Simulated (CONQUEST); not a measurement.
HfSeS: single-point calculation at one volume of an equation of state

The run: single-point calculation at one volume of an equation of state of HfSeS (P3m1, 6 atoms in the cell). Method and program: Kohn-Sham DFT of a periodic cell, PBE, PseudoDojo NC PBE, no spin polarisation (CONQUEST 1.3).

The structure derives from a Materials Project entry. It belongs to a series of runs on one base structure; here: volume scaled by 1.06.

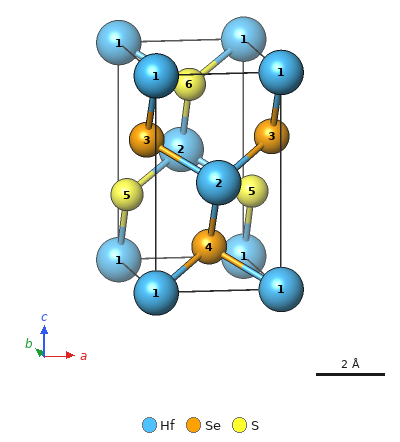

Figure 1. The input geometry (ball-and-stick view of the cell of the calculation, seen slightly off an axis; atoms are numbered from 1 in the order of the input). Near neighbours in the crystal (not all of them lie inside the picture): Hf has 3 S at 2.59 Å and 3 Se at 2.72 Å; Se has 3 Hf at 2.72 Å; S has 3 Hf at 2.59 Å.

## Summary

```tsv
quantity	value
outcome	converged
space group (tolerance 0.01 Å)	P3m1 (156)
electrons treated	68
free energy	−10275.6490 eV
Fermi energy	−5.288 eV
gap on the k-point mesh	0.79 eV
pressure	−2.90 GPa
largest force (length of the vector)	0.326 eV/Å
hardware	1 thread of AMD EPYC (Zen 5), 16 GiB of memory available, shared host
wall time	56 s
peak memory	0.88 GiB
```

Spin–orbit coupling is left out, which matters for Hf.

## Input file
```
IO.Title HfSeS
IO.Coordinates coords.dat
IO.FractionalAtomicCoords T
IO.Iprint 2
IO.Iprint_init 1
General.NumberOfSpecies 3
General.PseudopotentialType hamann
AtomMove.TypeOfRun static
AtomMove.FullStress T
Grid.PointsAlongX 36
Grid.PointsAlongY 60
Grid.PointsAlongZ 60
DM.SolutionMethod diagon
Diag.MPMesh T
Diag.GammaCentred T
Diag.MPMeshX 7
Diag.MPMeshY 5
Diag.MPMeshZ 4
Diag.kT 0.00183747
minE.SCTolerance 1e-6
SC.MaxIters 100
IO.AtomChargeOutput T
%block ChemicalSpeciesLabel
1 178.490 Hf
2 78.960 Se
3 32.070 S
%endblock
```

Launched with:
```bash
Conquest
```

## Log
```
Simulation cell dimensions:     7.1331 a0 x    12.1063 a0 x    12.3548 a0

      Atomic coordinates (a0)
         Atom         X         Y         Z  Species
            1    0.0000   11.9625    0.0000        1
            2    3.5665   11.9625    6.1774        1
            3    0.0000    2.9356    8.2365        2
            4    3.5665    2.9356    2.0591        2
            5    0.0000    9.3145    4.1183        3
            6    3.5665    9.3145   10.2957        3

         Monkhorst-Pack mesh:   7 x   5 x   4 gamma-centred
        This calculation includes non-local pseudopotentials,
         with a maximum core radius of      8.28664387

    Job title: HfSeS
    Job to be run: static calculation

    Ground state search:
      Support functions represented with PAO basis
      1:1 PAO to SF mapping
      Non-spin-polarised electrons
      Solving for the K matrix using diagonalisation
      Using Fermi-Dirac smearing

    Integration grid size:     36 x   60 x   60

    Integration grid spacing:  0.198 a0 x 0.202 a0 x 0.206 a0

    Number of species:  3
    --------------------------------------------------------
    |   #  mass (au)  Charge (e)  SF Rad (a0)  NSF  Label  |
    --------------------------------------------------------
    |   1    178.490      12.000        8.648   19  Hf     |
    |   2     78.960      16.000        6.589   18  Se     |
    |   3     32.070       6.000        6.383   13  S      |
    --------------------------------------------------------
          SCF tolerance:                 0.00000100
          SCF iterations:               100

    The functional used will be GGA PBE96

           radial cut-off to be used is taken to be max PAO cut-off radius for this species:    8.286644

           greatest ang. mom. for making density from PAOs:  2

           radial cut-off to be used is taken to be max PAO cut-off radius for this species:    6.366323

           greatest ang. mom. for making density from PAOs:  2

           radial cut-off to be used is taken to be max PAO cut-off radius for this species:    6.083497

           greatest ang. mom. for making density from PAOs:  2
    Minimum blocs/proc is     2025. Maximum blocs/proc is     2025
    set_atom_dens: In set_atomic_density, electrons :      68.000000000000
 matrix_size & matrix_size_padH =          100         100

    Screened ion int: energy:    -276.036476507998 Ha

    new_SC_potl: Starting.  Tolerance:  0.10000E-05

    PulayMixSC: Starting Pulay mixing, A_up =  0.500 A_dn =  0.500
    PulayMixSC: Spin non-polarised calculation.
          Harris-Foulkes Energy            :      -377.689179092352788 Ha
          (TS=0 as O(N) or entropic contribution is negligible)
          DFT Total Energy                 :      -377.496370934050844 Ha
          Total number of electrons        :        67.999999999998963
    PulayMixSC: Pulay iteration     1 residual:              0.22447E-02
          Harris-Foulkes Energy            :      -377.660474961157206 Ha
          GroundState Energy (E-(1/2)TS)   :      -377.660530979299494 Ha
          Free Energy (E-TS)               :      -377.660586997441726 Ha
          DFT Total Energy                 :      -377.482497727086411 Ha
          Total number of electrons        :        68.000033876461927
    PulayMixSC: Pulay iteration     2 residual:              0.16309E-02
          Harris-Foulkes Energy            :      -377.629606467722624 Ha
          GroundState Energy (E-(1/2)TS)   :      -377.629606484844658 Ha
          Free Energy (E-TS)               :      -377.629606501966634 Ha
          DFT Total Energy                 :      -377.602427222678728 Ha
          Total number of electrons        :        68.000045523819097
    PulayMixSC: Pulay iteration     3 residual:              0.69797E-03
          Harris-Foulkes Energy            :      -377.623690285141151 Ha
          GroundState Energy (E-(1/2)TS)   :      -377.623691277129751 Ha
          Free Energy (E-TS)               :      -377.623692269118408 Ha
          DFT Total Energy                 :      -377.621182957939880 Ha
          Total number of electrons        :        68.000060374683002
    PulayMixSC: Pulay iteration     4 residual:              0.24364E-03
          Harris-Foulkes Energy            :      -377.623250293413491 Ha
          GroundState Energy (E-(1/2)TS)   :      -377.623250720117824 Ha
          Free Energy (E-TS)               :      -377.623251146822156 Ha
          DFT Total Energy                 :      -377.622833630250966 Ha
          Total number of electrons        :        68.000069299516440
    PulayMixSC: Pulay iteration     5 residual:              0.77957E-04
          Harris-Foulkes Energy            :      -377.623135775423066 Ha
          GroundState Energy (E-(1/2)TS)   :      -377.623136257130398 Ha
          Free Energy (E-TS)               :      -377.623136738837673 Ha
          DFT Total Energy                 :      -377.623129122829880 Ha
          Total number of electrons        :        68.000070713815475
    PulayMixSC: Pulay iteration     6 residual:              0.15007E-04
          Harris-Foulkes Energy            :      -377.623133319091380 Ha
          GroundState Energy (E-(1/2)TS)   :      -377.623133779516309 Ha
          Free Energy (E-TS)               :      -377.623134239941237 Ha
          DFT Total Energy                 :      -377.623132690310626 Ha
          Total number of electrons        :        68.000070159885198
    PulayMixSC: Pulay iteration     7 residual:              0.40684E-05
          Harris-Foulkes Energy            :      -377.623133070715937 Ha
          GroundState Energy (E-(1/2)TS)   :      -377.623133531642168 Ha
          Free Energy (E-TS)               :      -377.623133992568455 Ha
          DFT Total Energy                 :      -377.623133042064296 Ha
          Total number of electrons        :        68.000070884955861
    PulayMixSC: Pulay iteration     8 residual:              0.13465E-05
          Harris-Foulkes Energy            :      -377.623133094972104 Ha
          GroundState Energy (E-(1/2)TS)   :      -377.623133557073004 Ha
          Free Energy (E-TS)               :      -377.623134019173904 Ha
          DFT Total Energy                 :      -377.623133051071704 Ha
          Total number of electrons        :        68.000071146721424
    PulayMixSC: Pulay iteration     9 residual:              0.86393E-06
    PulayMixSC: Reached SCF tolerance of  0.86393E-06 after      9 iterations
      | Number of electrons      =        68.000071
      |* band energy as 2Tr[K.H] =       -77.387312634005298 Ha
      |  screened ion-ion energy =      -276.036476507997634 Ha
      |  Ha correction           =         0.797637910353444 Ha
      |  XC correction           =       -24.996944297960113 Ha
      | GS Energy as E-(1/2)TS   =      -377.623133557073004 Ha
      | Free Energy as E-TS      =      -377.623134019173904 Ha
      |* Harris-Foulkes energy   =      -377.623133094972104 Ha
      |* DFT total energy        =      -377.623133051071704 Ha
      |  estimated accuracy      =        -0.000000043900400 Ha

    force: Forces on atoms (Ha/a0)
    force:  Atom   X              Y              Z
    force:     1  -0.0000000000  -0.0017624430   0.0001285174
    force:     2  -0.0000000000  -0.0017624430   0.0001285174
    force:     3  -0.0000000000  -0.0045193717   0.0001287373
    force:     4  -0.0000000000  -0.0045193717   0.0001287373
    force:     5  -0.0000000000   0.0063374227  -0.0001302185
    force:     6  -0.0000000000   0.0063374227  -0.0001302185

    force: Maximum force :        0.00633742(Ha/a0) on atom         5 in y direction
    force: Force Residual:        0.00460955 Ha/a0
    force: Total stress:          3.55381769     0.00000000     0.00000000 GPa
                             0.00000000     1.57246394    -0.05096203
                             0.00000000    -0.05096204     3.57767689
    force: Average pressure:     -2.90131951 GPa

    force: Finished force
    get_E_and_F: Change in energy during last step of electronic optimisation: -0.24256E-07

    BIBLIOGRAPHY: Please consider citing the following references in the conquest.bib file

    CONQUEST:         Bowler2002pt, Miyazaki2004, Nakata2020
    Basis:            Bowler2019
    DM:               Bowler:2006xr
    Pseudopotentials: Hamann2013, Bowler2019
    XC functional:    Perdew1996
```

## File coords.dat
```
    7.1330513793     0.0000000000     0.0000000000
    0.0000000000    12.1063259825     0.0000000000
    0.0000000000     0.0000000000    12.3548074012
6
  0.0000000000   0.9881210900   0.0000000000 1 T T T
  0.5000000000   0.9881210900   0.5000000000 1 T T T
  0.0000000000   0.2424842600   0.6666666670 2 T T T
  0.5000000000   0.2424842600   0.1666666670 2 T T T
  0.0000000000   0.7693946500   0.3333333330 3 T T T
  0.5000000000   0.7693946500   0.8333333330 3 T T T
```

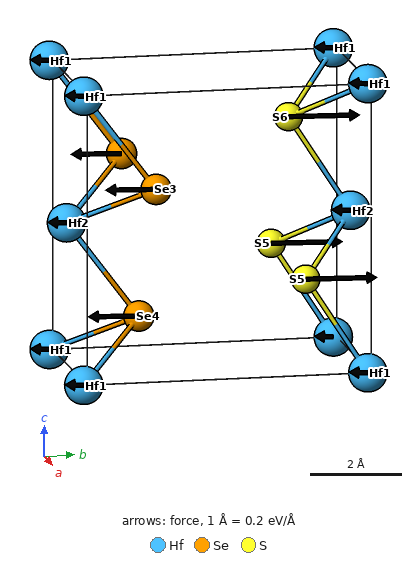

Figure 2. Forces on the atoms as black arrows (ball-and-stick view of the cell of the calculation, seen slightly off an axis; atoms are numbered from 1 in the order of the input). The largest act on S5, S6 (0.33 eV/Å); Se3, Se4 (0.23 eV/Å). The geometry is not a stationary point of this energy.

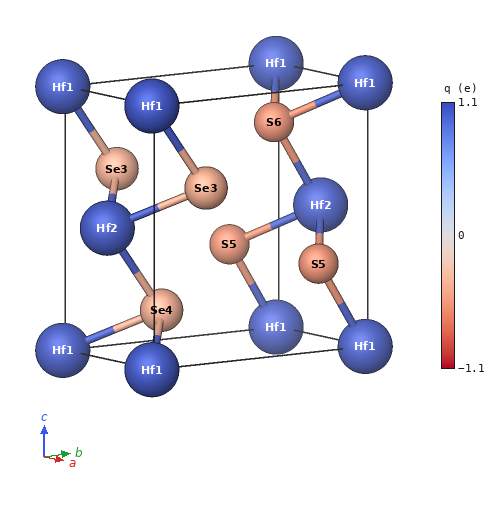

Figure 3. Mulliken charges, as the colour of each atom (ball-and-stick view of the cell of the calculation, seen at an oblique angle; atoms are numbered from 1 in the order of the input). By element: Hf +1.02, Se −0.42 and S −0.60 e.
